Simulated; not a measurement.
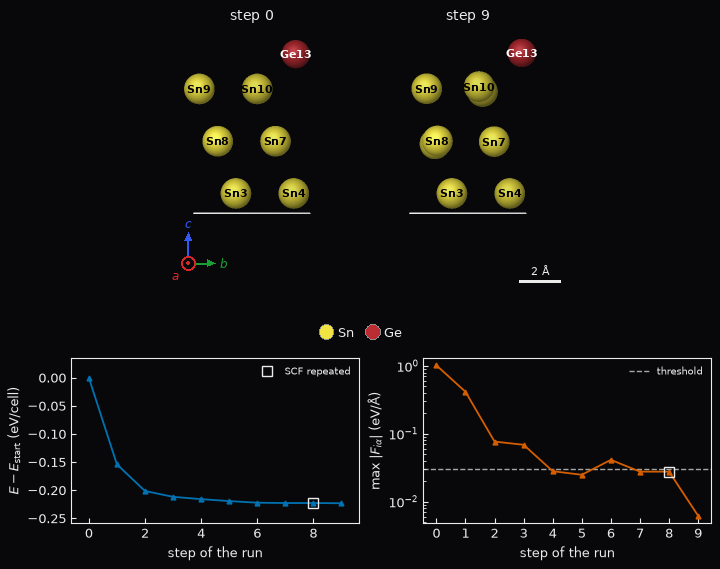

First and last geometry of a constrained relaxation of a slab of composition Sn₁₂Ge (cut from the I4/mmm phase), with the history of the run. A spheres-only model of the cell of the calculation, outlined in the plane, without the vacuum, seen along the a axis.

Case: Ge put at a hollow Sn-Sn-Sn site. The slab is the (1 0 1) face of Sn with Ge on it. 4 atoms are held fixed.

These are results of DFT PBE, scalar-relativistic, plane waves, PAW, not measurements. Set-up: plane-wave cutoff 420 eV; k-point mesh 5 × 5 × 1; occupations gaussian; smearing width 0.1 eV; no spin polarisation; dipole correction; atoms relaxed in a fixed cell; force threshold 0.03 eV/Å; at most 70 steps.

Question: Read the history and describe the run.

Answer: It converged. The energy falls by 0.223 eV per cell of the calculation in 8 accepted moves (9 points after the start). The largest force component left free by the constraints goes from 1 to 0.0062 eV/Å. 1 step only repeated the SCF at the same geometry. The largest moves, 0.57 Å, are those of Sn atoms. By element the largest moves are Sn 0.57 Å, Ge 0.50 Å. The cell stays as it was. Near-neighbour distances that change, for instance: Sn–Sn 3.276 → 3.618 Å, Sn–Sn 3.276 → 3.579 Å, Sn–Sn 3.375 → 3.642 Å, Sn–Sn 3.375 → 3.114 Å. Bond angles that change, for instance: Sn–Sn–Sn 59.0° → 69.2°, Sn–Sn–Sn 92.0° → 101.0°, Sn–Sn–Sn 121.0° → 112.6°. The run took 2.8 min on 2 threads of AMD EPYC 9R45 96-Core Processor (Zen 5), with other jobs on the host, peak memory 2 GiB.

```csv
step,"E − E(0), meV/atom","largest force component, eV/Å",note
0,0.00,1.0247,
1,-11.84,0.4165,
2,-15.48,0.0767,
3,-16.28,0.0688,
4,-16.59,0.0281,
5,-16.86,0.0249,
6,-17.08,0.0413,
7,-17.13,0.0277,
8,-17.13,0.0276,"same geometry, SCF repeated"
9,-17.16,0.0062,
```

Limits of the set-up: the periodic images lie only 6.8 Å apart, so the values are limited by the cell's size.
